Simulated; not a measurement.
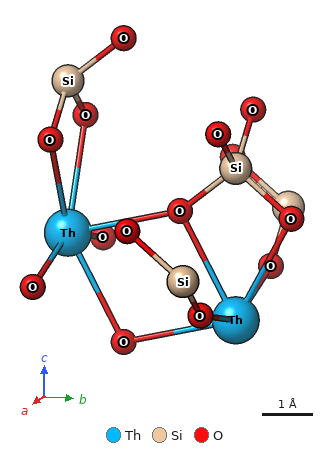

This is the input geometry for a relaxation of solid ThSiO$_{4}$ (set up in I4_1/amd). A ball-and-stick model of the atoms within 4.2 Å of the atom that moves most (axes of the conventional cell (2 times the calculation's cell)), seen slightly off an axis. Lengths and directions refer to the drawn axes.

All numbers below come from DFT, PBE, plane-wave PAW, default files, scalar-relativistic.

The input:
```yaml
crystal:
  lattice:
    - [-3.571, 3.571, 3.1635]
    - [3.571, -3.571, 3.1635]
    - [3.571, 3.571, -3.1635]
  atoms:
    - { symbol: Th, position: [0.0, 0.0, 0.0] }
    - { symbol: Th, position: [0.75, 0.25, 0.5] }
    - { symbol: Si, position: [0.5, 0.5, 0.0] }
    - { symbol: Si, position: [0.25, 0.75, 0.5] }
    - { symbol: O, position: [0.513, 0.347, 0.166] }
    - { symbol: O, position: [0.097, 0.431, 0.334] }
    - { symbol: O, position: [0.181, 0.347, 0.834] }
    - { symbol: O, position: [0.097, 0.763, 0.666] }
    - { symbol: O, position: [0.237, 0.903, 0.334] }
    - { symbol: O, position: [0.653, 0.487, 0.834] }
    - { symbol: O, position: [0.569, 0.903, 0.666] }
    - { symbol: O, position: [0.653, 0.819, 0.166] }
kpoints:
  mp_grid: { grid: [5, 5, 5] }
scf:
  occupations: { method: fermi_dirac, width: 0.02 }
hamiltonian:
  xc: pbe
  pseudopotentials: { kind: paw }
output:
  forces: true
  stress: true
  populations: true
  efg: { quadrupole_moments_barn: { O: -0.02558 }, contact_densities: true }
relax:
  f_tol: 0.02
  max_steps: 60
```

Run as
```bash
dft run input.yaml --threads 1 --pin off --max-ram 3072MiB --backend cpu --events-out ev --progress --plain --runs-dir out
```

Predict the outcome.

The energy falls by 2.745 eV per cell of the calculation in 3 accepted moves (4 points after the start). The largest force component goes from 5 to 0.019 eV/Å. 1 step only repeated the SCF at the same geometry. The largest moves, 0.12 Å, are those of 8 atoms (O5, O6, O7, O8 and others). O7 goes along [0 −1 −1]. Si and Th stay in place. The lattice vectors keep their values. Some distances before and after: Si3–O10 1.531 → 1.646 Å, Th1–O11 2.463 → 2.364 Å, Th1–O10 2.495 → 2.465 Å. Among the angles between lasting bonds that change: Th1–O7–Th2 103.9° → 107.9°, Th1–O7–Si3 100.9° → 98.7°. The space group stays I4_1/amd (No. 141). Cost: 70 s on 1 thread of AMD EPYC 7R43 64-Core Processor (Zen 3), on a shared host, peak memory 0.68 GiB.

History of the run:

```tsv
step	E − E(0), meV/atom	largest force component, eV/Å	note
0	0.00	5.0114	
1	-175.10	2.1972	
2	-227.84	0.2477	
3	-228.76	0.0186	
4	-228.76	0.0187	same geometry, SCF repeated
```

After the run, drawn alike:

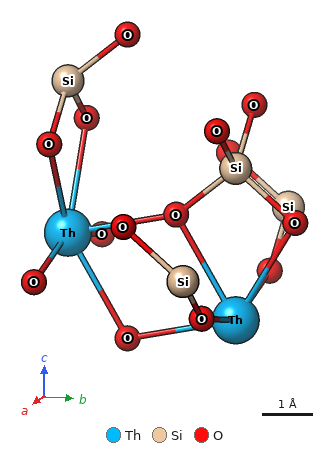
